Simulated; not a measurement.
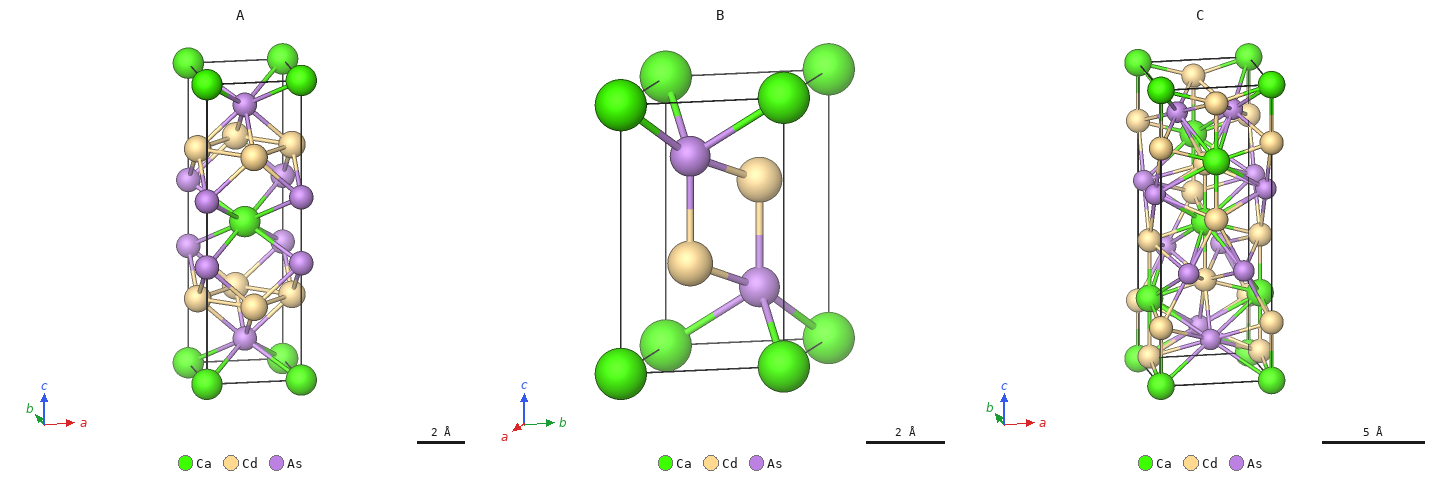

Three structures of CaCd2As2, each relaxed to rest (conventional cells in solid outline, small ones repeated, each panel with its own scale). Method: DFT PBEsol, scalar-relativistic, plane waves, PAW, without spin polarisation.

What are the structures shown?

Answer. A: ThCr₂Si₂ type, I4/mmm; B: CaAl₂Si₂ type, P-3m1; C: 20 atoms a cell on a body-centred tetragonal lattice, I4_1/amd.

Rank them by energy, lowest first.

Answer. B, then A (+174 meV/atom) and C (+699 meV/atom), energies at zero smearing.

Collect the results in a table.

Answer.
| panel | structure | E − E(lowest) (meV/atom) | volume (Å³/atom) | gap (eV) |
| --- | --- | --- | --- | --- |
| B | P-3m1 | 0 | 23.4 | 0.27 |
| A | I4/mmm | 174 | 23.0 | metal |
| C | I4_1/amd | 699 | 23.2 | metal |

Some of these may be structure types tried for this composition rather than known phases, and the most stable form need not be among them. Gaps are taken on the k-mesh or band path of each run.

Cost: 3 timed runs behind this (PBEsol cell relaxation; inputs of 5 to 10 atoms) took 83 s to 15 min of wall time each, on one thread of various Arm Neoverse and Intel Xeon processors. The hosts were shared, and the program was a development build.
